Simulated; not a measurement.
Consider Zr16CO32 (cell with a defect).

Zr16CO32 (cell with a defect), 49 atoms, a = 8.98 Å, b = 8.98 Å, c = 8.98 Å, α = 107.28°, β = 110.35°, γ = 110.81°.

These are results of DFT PBE, scalar-relativistic, plane waves, PAW, not measurements.

Predict the valence pseudo-density and electron localisation function between the atoms.

Answer. C–O (1.48 Å): ρ is about 1.7 e/Å³ halfway; the ELF peaks at about 0.80 between the atoms; a polar covalent bond.
Zr–O (2.04 Å): ρ at the midpoint is about 0.78 e/Å³; the ELF peaks at about 0.85 in the valence shell of O, 0.6 Å from its nucleus, and drops to about 0.25 between the two atoms: no localised pair shows between them.
Zr–O (2.08 Å): ρ at the midpoint is about 0.7 e/Å³; the ELF peaks at about 0.85 in the valence shell of O, 0.6 Å from its nucleus, and drops to about 0.20 between the two atoms; no localised pair shows between them.
Zr–O (2.15 Å): ρ is about 0.6 e/Å³ halfway; the ELF peaks at about 0.85 in the valence shell of O, 0.6 Å from its nucleus, and drops to about 0.20 between the two atoms; no shared electron pair shows on this line.

Does the calculation make it a metal, or give it a gap?

Answer. It is gapped, with a Kohn–Sham gap of 2.1 eV at the computed k-points (the band edges may lie off the mesh, which would make the gap smaller).

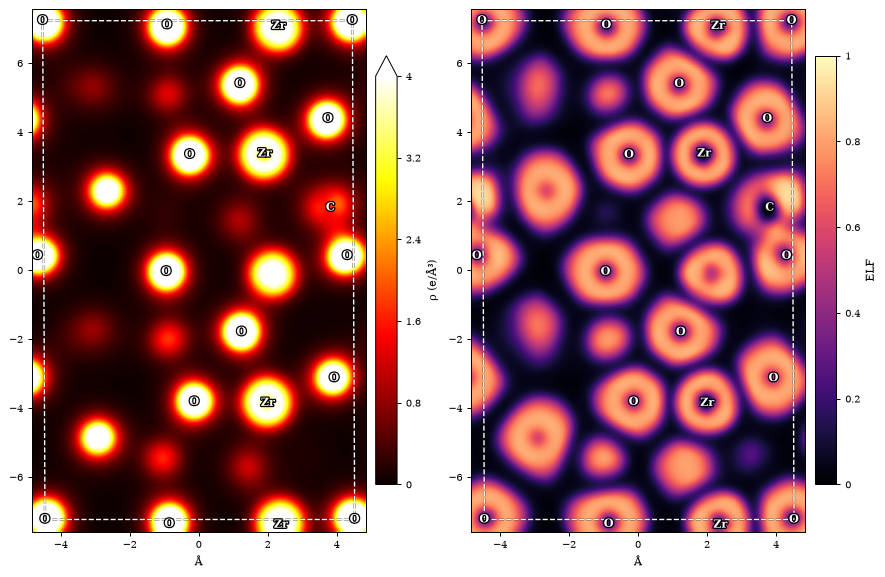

Computed valence pseudo-density and electron localisation function on the (011) plane of the calculation cell, in this order. Atoms just off the plane (Zr, 0.3 Å away and O, 0.3 Å away) can leave unmarked features too.

Core electrons are frozen (PAW), and the valence fields are smoothed inside the atomic spheres.

Run time: the PBE relaxation behind this (49 atoms in its input) took 8.7 min of wall time on 4 threads of Intel Xeon Platinum 8375C (Ice Lake), with a peak memory of 2.8 GiB. Command: `dft run input.yaml --threads 4 --pin off --max-ram 10240MiB --backend cpu --events-out ev --progress --plain --runs-dir out`. The host was shared, so the time is rough. The program was a development build.
